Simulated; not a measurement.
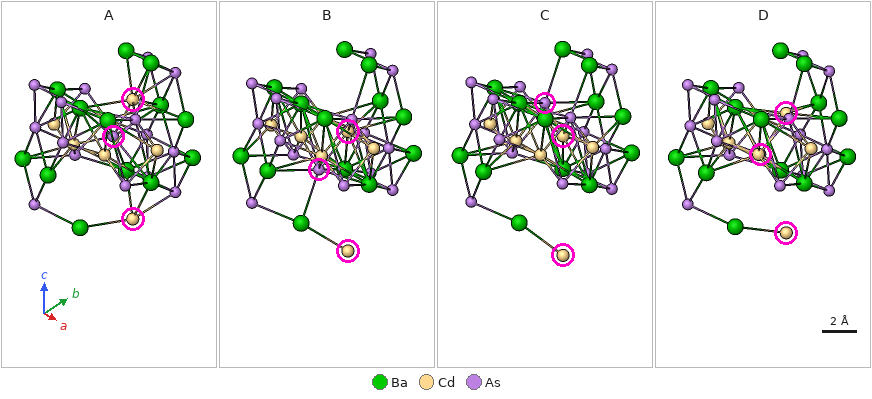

4 geometries from a converged minimum-energy path of a defect cell of composition Ba6Cd4As7 with an As vacancy (17 atoms in the cell), shuffled. A ball-and-stick model of the atoms within 6.4 Å of the middle of the path, seen slightly off an axis. The atoms that move most are ringed. Bonds to atoms that aren't drawn are left out.

Level of theory: DFT, PAW plane waves, PBE. Run with plane-wave cutoff 420 eV; k-point mesh 2 × 2 × 2; Fermi-Dirac smearing 0.05 eV; 3 movable images; climbing image; force threshold 0.1 eV/Å; iteration limit 40.

Which of them lies highest in energy?

Answer. A. In order along the path, whose images run from 0 to 4: C (image 0, 0.00 eV), A (image 2, +2.19 eV), D (image 3, +0.90 eV), B (image 4, 0.00 eV). An As atom travels furthest, 4.37 Å from end to end, along [1 −1 −2], on a path that bends up to 0.51 Å away from the straight line. At the highest image its nearest neighbour (Cd) is 2.59 Å away, against 2.78 Å at the start, and the surrounding atoms stand up to 2.10 Å off the mean of their end positions.

Limits of the set-up: the k-point mesh may be coarse for a cell with partly filled bands; the periodic images lie only 7.3 Å apart, so the values are limited by the cell's size.

Cost: the run behind this (17 atoms in its input) took 18 min on 4 threads of Arm Neoverse V1, with a peak memory of 3.2 GiB. Command: `dft run input.yaml --threads 4 --pin off --max-ram 8192MiB --backend cpu --events-out ev --progress --plain --runs-dir out`. The host was shared, so the time is rough. The program was a development build.
